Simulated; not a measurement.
# Band-structure calculation, with input and output: CoO

- system: CoO (4 atoms in the cell)
- method: DFT PBEsol, scalar-relativistic, plane waves, PAW, spin-polarised

The structure derives from a Materials Project entry. Figures and captions count atoms from 1; the log counts them from 0 in places.

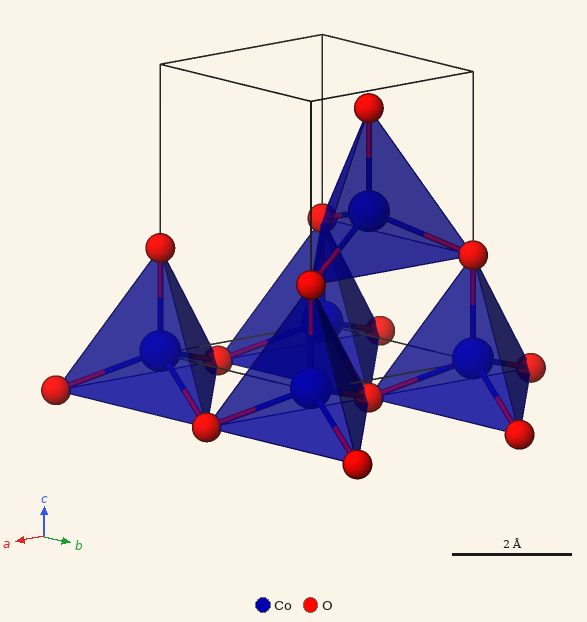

**Figure 1.** The structure as given in the input (polyhedral view of the cell of the calculation, seen at an oblique angle; polyhedra are completed across the faces of the cell). An atom can appear more than once, as a periodic image.

### Input file
```yaml
crystal:
  lattice:
    - [3.0504959797, 0.0, 0.0]
    - [-1.5252479898, 2.6418070125, 0.0]
    - [0.0, 0.0, 5.2535342778]
  atoms:
    - { symbol: Co, position: [0.0, 0.0, 0.0095001276], spin: -2.08 }
    - { symbol: Co, position: [0.3333333333, 0.6666666667, 0.5095004128], spin: 2.08 }
    - { symbol: O, position: [0.0, 0.0, 0.3655001695], spin: 0.16 }
    - { symbol: O, position: [0.3333333333, 0.6666666667, 0.8655002901], spin: -0.16 }
basis:
  ecutwfc: 420
kpoints:
  mp_grid: { grid: [18, 18, 8] }
  band_path:
    path:
      - [[0.0, 0.0, 0.0], [0.5, 0.0, 0.0], [0.33333333, 0.33333333, 0.0], [0.0, 0.0, 0.0], [0.0, 0.0, 0.5], [0.5, 0.0, 0.5], [0.33333333, 0.33333333, 0.5], [0.0, 0.0, 0.5]]
      - [[0.5, 0.0, 0.5], [0.5, 0.0, 0.0]]
      - [[0.33333333, 0.33333333, 0.5], [0.33333333, 0.33333333, 0.0]]
    npoints: 14
hamiltonian:
  xc: pbesol
scf:
  occupations: { method: gaussian, width: 0.1 }
  n_extra_bands: 10
output:
  forces: true
  stress: true
  eigenvalues: true
  populations: true
  dos: { projected: true, de: 0.02, nscf_kmesh: { grid: [27, 27, 12] } }
  bader: true
  write_density: true
  write_potential: true
  elf: true
  volumetric_format: npy
magnetization:
  spin_polarized: true
checkpoint:
  read: start.run
  write: ck
  compress: false
  write_wavefunctions: false
  write_every: 100000
```

Run on 1 thread of Intel Xeon @ 2.50GHz (Skylake/Cascade Lake), 189 GiB of memory available, shared host.

Launch command:
```bash
dft run input.yaml --threads 1 --pin off --max-ram 2560MiB --backend cpu --events-out ev --progress --plain --runs-dir out
```

### The program's output
```
Warning: checkpoint.read: spin seed differs: saved c3191a9b1fd7…, current f833b27ccc67…; the loaded state replaces the seed-built initial guess (but the starting_ns of a DFT+U solve that opens without the state's occupation matrices), so the run may converge into the producing seed's basin, or, where the symmetry group that follows from this deck's starting moments and starting_ns does not hold the saved magnetisation, lose that magnetisation at its first build. Where atoms have moved since the state was saved, this difference can also decide whether moments are moved with them. A self-consistent run of this deck without the state starts from its starting moments and, under a DFT+U term, its starting_ns
scf.n_extra_bands = 10 over 23 filled bands (N_el = 46.0): the run solves 33 bands
Engine: dft, x86_64-unknown-linux-gnu
Pseudopotentials: kind: paw
Pseudopotential: Co, paw, valence charge 17, recommended cutoff 420 eV (normal), Co.paw
Pseudopotential: O, paw, valence charge 6, recommended cutoff 420 eV (normal), O.paw
Functional definition: PBEsol
  exchange = pbesol_x
  correlation = pbesol_c
Crystal: 4 atoms, lattice volume = 42.337 Å³
Basis set: ecut = 420 eV, 845 PW (Γ), exchange–correlation on 48×48×72 points (8 copies of the dense FFT grid, shifted against one another)
Bands: 33, of which v1, the nominal top of the filled ones, is band 23 counted from 1 (22 counted from 0)
Symmetry: 6 space group operations
Space group: P3m1 (ITA 156), of the structure as read, at distance tolerance 3.5e-5 Å
Magnetic group: BNS 186.206 (UNI 1436), of the structure as read, at distance tolerance 3.5e-5 Å
k-points: 266 of 2592 (time reversal used)
Non-local potential: Co, projectors of the file, l = 0: 3, l = 1: 2, l = 2: 3, l = 3: 1
Non-local potential: O, projectors of the file, l = 0: 2, l = 1: 2, l = 2: 1
PAW form: soft (Blöchl's): semilocal exchange-correlation on the pseudo side does not see the compensation charge
PAW frozen core: Co, regenerated for the run's functional, and the local potential with it (the file was generated under x = pbe(κ = 0.804, μ = 0.2195149727645171), c = pbe(β = 0.06672455060314922))
PAW frozen core: O, regenerated for the run's functional, and the local potential with it (the file was generated under x = pbe(κ = 0.804, μ = 0.2195149727645171), c = pbe(β = 0.06672455060314922))
PAW one-centre angular grid: Co, 590 points (default); XC on 64 Gauss nodes
PAW one-centre angular grid: O, 110 points (default); XC on 64 Gauss nodes
Initial density: read from a saved state, or passed on in memory by an earlier SCF of this step, an earlier step, the calling program or the single point that the run made first
Starting moments: Σ|m| = 4.48 μB on 4 of 4 sites; this step starts from the density that it was given
Initial wavefunctions: pseudopotential atomic-orbital guess
Functional: x = pbesol(κ = 0.804, μ = 0.12345679012345678), c = pbesol(β = 0.046)
iter 1 solved again at ethr=6.28e-8 eV; its pass at ethr=3.10e-3 eV (dr2=2.89e-5 eV) is discarded
SCF iter   1: F=—  HF=-11305.140488 eV  |F-HF|=—  |Δ(HF+E_count)|=         —  Δρ=7.14e-7 (↑5.54e-7 ↓7.14e-7)  dr2=3.99e-10  dr2_m=2.76e-11  M=0.000 μB ∫|m|=4.508 μB  β_m=0.30  ethr=6.28e-8  ⟨swp⟩=3.1  Hψ=112142  notcnv=0
eigensolver tolerance schedule: the retry pair's looser diagonalisation over-reported the residual by 72314.64 of it (diagonalisation noise at an unbounded share of the residual, at the tolerance the schedule requests for it); recorded, not acted on — ethr = c·dr2/N_el stays at c = 1.0e-1
preconditioner: auto → Kerker (q_TF=auto, 2.766 Å⁻¹)  [metal: Δε(μ)=0.003 eV  Ē_g=13.009 eV  σ=0.100 eV  W_gap=0.02  n_scr=22 (ndim 8)  ℏωp=31.3 eV  f_vac=0.017  D(μ)=4.95/eV (n_scr^D=66)]
spin=Collinear: Kerker preconditioning applied to the charge; magnetization (m = ρ↑ − ρ↓) channel mixes plain (no charge-response kernel on spin).
SCF iter   2: F=-11305.140488 eV  HF=-11305.140488 eV  |F-HF|=2.53e-10  |Δ(HF+E_count)|=   4.71e-8  Δρ=6.35e-7 (↑3.90e-7 ↓6.35e-7)  dr2=2.74e-10  dr2_m=2.50e-11  M=0.000 μB ∫|m|=4.508 μB  ethr=1.00e-12  ⟨swp⟩=9.3  Hψ=106265  notcnv=0
SCF 1 converged in 2 iterations: F = -11305.140488 eV  dr2 = 2.74e-10
  greatest PAW one-centre occupation: 1.003 electrons in one spin orbital (limit 2), on the Co atom at site 1 (counted from 0), in its partial waves of l = 1
NSCF: frozen V_eff on 129 k-points
NSCF: frozen V_eff on 830 k-points
SCF converged after 2 iterations
Magnetization: 0.0000 μB (23.0000 up, 23.0000 down)
Absolute magnetization: 4.5080 μB (∫|ρ↑−ρ↓|, with the PAW one-centre terms)
Spin contamination: 2.0845 ħ² per cell (⟨S²⟩ above its minimum at these occupations)
Per-site moments (μB) at R_I (Å): [(-1.8903550821192776, 0.7714815994957032), (1.8903607452576003, 0.7714812427938593), (0.14107033587154802, 0.7714815994957032), (-0.14106886453013223, 0.7714812427938593)]
Free energy (F): -11305.140488 eV
Harris-Foulkes:  -11305.140488 eV  (|F-HF|=2.53e-10)
Internal energy: -11305.115721 eV  (E = F + TS)
E sigma→0 (E₀):  -11305.128104 eV
Entropy (-TS):   -0.024767 eV (-6.192 meV/atom)
Fermi energy:    12.397813 eV
--- Per-component energies (eV) ---
  E_band       = -687.886829
  E_kinetic    = 1242.505701
  E_local      = -7527.300470  (includes V_loc(G=0)·N_el)
  E_nonlocal   = 1027.494271
  E_hartree    = 3104.705273
  E_xc         = -454.328799
  E_vxc        = -586.994755  (∫ρ·V_xc dr)
  E_paw        = -3275.679313  (= ΣΔE_a)
  E_vpaw       = -1053.007479  (= ΣTr[D̂ρ^β])
  E_aug_tail   = 0.004783  (compensation charges beyond the density's cutoff)
  E_ewald      = -5422.964580
  E_core_change = 0.447414  (= ΣΔE_core)
  E_smearing   = -0.024767  (= −TS)
  E_closure    = 0.000000  (closes the sum)
  Σ components = -11305.140488   (vs F -11305.140488, Δ=0.00e0)
--- Forces (eV/Å), atoms counted from 1 ---
  atom   1  Co     0.00000000     0.00000000    -0.00008833
  atom   2  Co    -0.00000000    -0.00000000    -0.00009667
  atom   3  O      0.00000000     0.00000000     0.00009260
  atom   4  O     -0.00000000    -0.00000000     0.00008713
  max |Σ_I F_I| component: 5.27e-6 eV/Å
--- Stress (GPa, compression-positive) ---
       -0.006619       0.000000       0.000000
        0.000000      -0.006619       0.000000
        0.000000       0.000000       0.004118
  P = ⅓ Tr σ = -0.0030 GPa (-0.030 kbar)
--- Band table (eV; the first three rows and the last of 532) ---
  k-point 0 ↑: bands = ["-83.8026", "-81.3890", "-47.5138", "-47.0838", "-47.0838", "-45.0095", "-44.7994", "-44.7994", "-8.2348", "-7.4672", "4.5530", "5.7278", "6.1127", "6.1127", "6.9597", "6.9597", "10.1142", "10.1142", "10.5258", "11.3907", "11.3907", "12.4526", "12.4526", "12.5554", "14.1415", "14.3758", "14.3758", "18.3819", "19.4933", "25.9408", "27.2869", "27.2869", "28.4262"]
  k-point 1 ↑: bands = ["-83.8025", "-81.3889", "-47.5138", "-47.0838", "-47.0838", "-45.0094", "-44.7994", "-44.7994", "-8.2098", "-7.4944", "4.5715", "5.6632", "6.1167", "6.1167", "6.9479", "6.9479", "10.1266", "10.1266", "10.5943", "11.3988", "11.3988", "12.4636", "12.4636", "12.6603", "14.1591", "14.3496", "14.3496", "17.8780", "19.9789", "25.4936", "27.2745", "27.2745", "28.3084"]
  k-point 2 ↑: bands = ["-83.8026", "-81.3889", "-47.5137", "-47.0838", "-47.0838", "-45.0095", "-44.7994", "-44.7994", "-8.1399", "-7.5698", "4.6300", "5.4922", "6.1262", "6.1262", "6.9186", "6.9186", "10.1569", "10.1569", "10.7727", "11.4160", "11.4160", "12.4942", "12.4942", "12.8778", "14.2795", "14.2829", "14.2829", "17.0457", "20.7705", "24.5400", "27.2585", "27.2585", "28.0394"]
  k-point 265 ↓: bands = ["-83.8001", "-81.3863", "-47.5099", "-47.1061", "-47.1021", "-45.0049", "-44.8250", "-44.8201", "-7.3719", "-7.1082", "5.2854", "5.3620", "5.3799", "5.7450", "6.7117", "6.9273", "9.4780", "10.2576", "10.7022", "11.0399", "11.1277", "11.4624", "11.8246", "12.5473", "13.0483", "13.4752", "19.6640", "20.2680", "20.7513", "20.8383", "22.3142", "22.9150", "27.2457"]
--- Löwdin populations: 4 sites ---
  site symbol       q [e]    m [muB]
     0     Co     16.0106    -2.0140
     1     Co     16.0106     2.0140
     2      O      6.8242     0.2017
     3      O      6.8242    -0.2017
  spilling = 0.007182 (of n_electrons = 46.000000)
--- Bader charges: 4 sites ---
  site symbol  charge [e]  shift [e]    m [muB]
     0     Co      1.0999     0.0032    -2.0753
     1     Co      1.0999     0.0032     2.0753
     2      O     -1.0999     0.0032     0.1540
     3      O     -1.0999     0.0032    -0.1540
  estimated error of the sums over rays = 3.0e-4 e
```

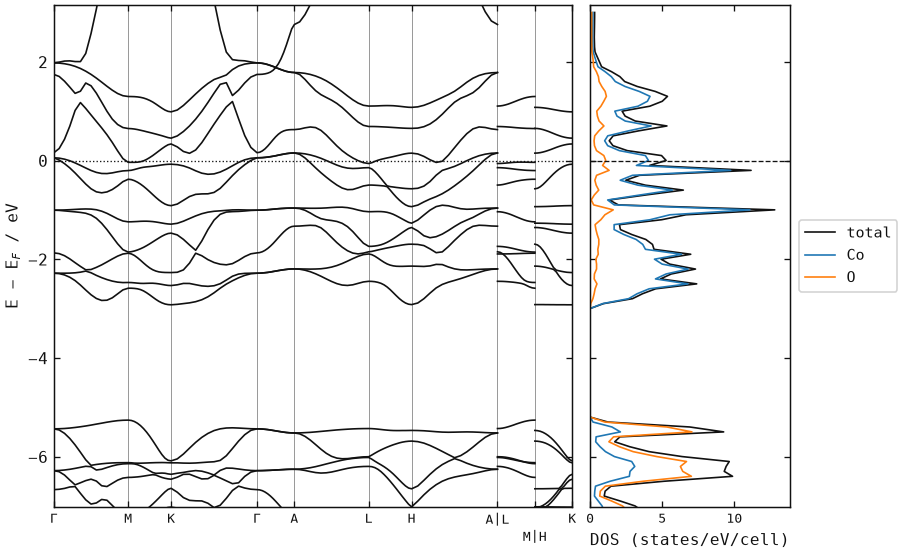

**Figure 2.** Band structure along Γ–M–K–Γ–A–L–H–A|L–M|H–K and density of states (projected on Löwdin-orthogonalised atomic shells), with energies from the Fermi level. Bands cross the Fermi level: a metal at this level of theory.

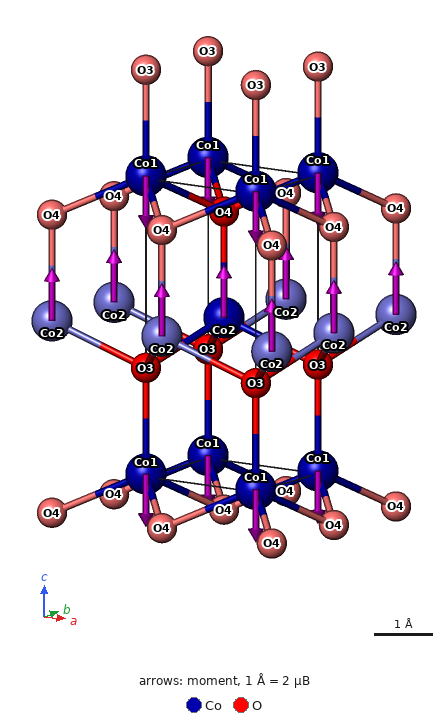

**Figure 3.** Magnetic moments of the sites as pink arrows (ball-and-stick view of the cell of the calculation, seen slightly off an axis; neighbours outside the cell are drawn fainter; atoms are numbered from 1 in the order of the input); small moments hardly show. The run is collinear, so the axis drawn is arbitrary. Site moments: Co2 (1.89 μB); Co1 (−1.89 μB); O3 (0.14 μB); O4 (−0.14 μB). They are counted near the atoms and needn't add up to the moment of the cell.

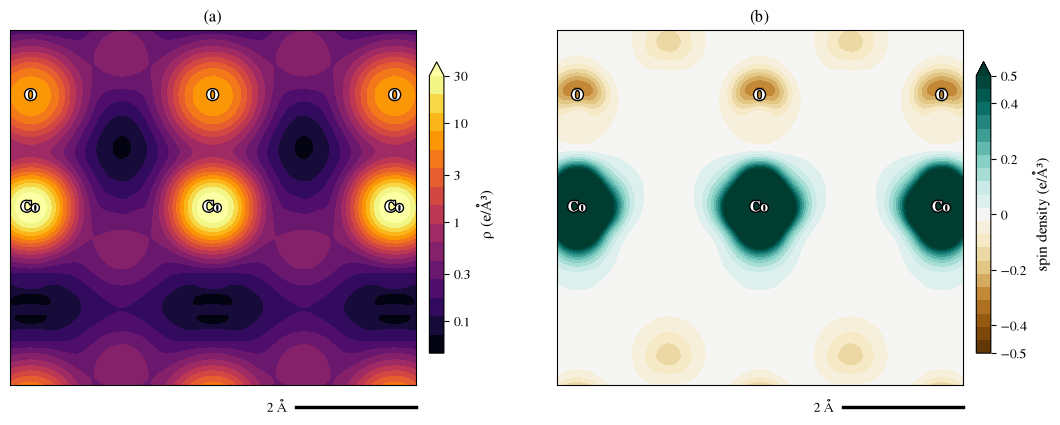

**Figure 4.** (a) valence charge density (pseudo); (b) spin density (up minus down) on the (100) plane of the conventional cell of the magnetic structure. Atoms in the plane: Co and O. Co–O (1.87 Å): the density is about 0.81 e/Å³ at the midpoint. Away from the nuclei the density in this plane falls to 0.05 e/Å³ at its lowest. The cell of the calculation (4 atoms) carries 0.0 μB net. The fields are those of the smooth PAW valence density.

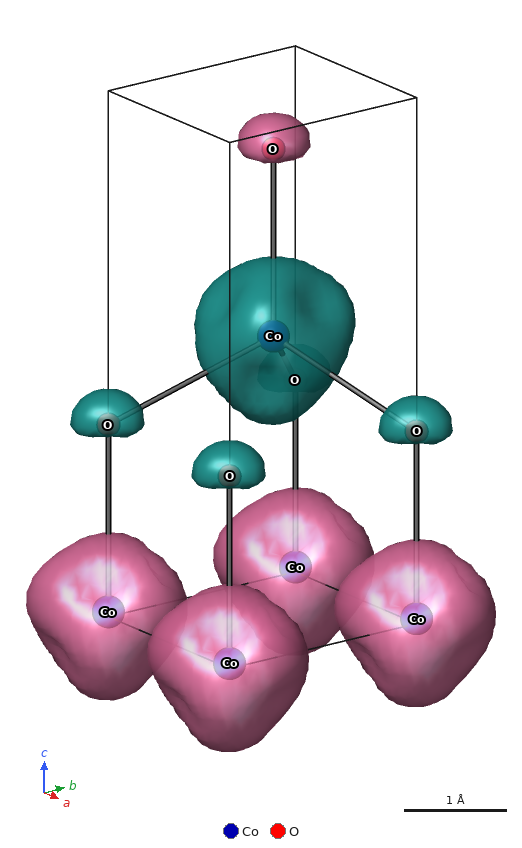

**Figure 5.** Isosurfaces of the spin density (up minus down) at +0.2 (teal) and −0.2 e/Å³ (pink), seen slightly off an axis. Sticks mark near contacts. The outline is the cell set on symmetry axes of the magnetic structure. The cell of the calculation (4 atoms) carries 0.0 μB net.

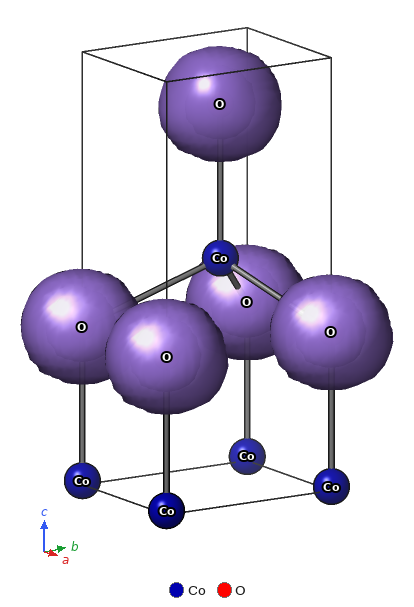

**Figure 6.** Isosurface of the electron localisation function at 0.75 (purple), seen slightly off an axis. Only the valence region is drawn (cores and ρ < 0.01 e/Å³ removed). Sticks mark near contacts. The outline is the cell set on symmetry axes of the magnetic structure. Along the contacts the grid gives the following. Co–O (1.87 Å): the ELF is about 0.20 at the midpoint; no shared pair; the contact is polar. Co–O (1.92 Å): the ELF is about 0.20 at the midpoint (no shared pair; the contact is polar).

### Key numbers

| quantity | value |
| --- | --- |
| outcome | converged |
| space group (tolerance 0.01 Å) | P6₃mc (186) |
| electrons treated | 46 |
| free energy | −11305.1405 eV |
| Fermi energy | 12.398 eV |
| gap on the k-point mesh | none (metallic) |
| net moment of the cell | 0.00 μB |
| integrated absolute moment | 4.51 μB |
| pressure | 0.00 GPa |
| largest force (length of the vector) | under 0.001 eV/Å |
| wall time | 8.6 min |
| peak memory | 1.2 GiB |

### Remarks

Warnings of the run: no lower state was ruled out.
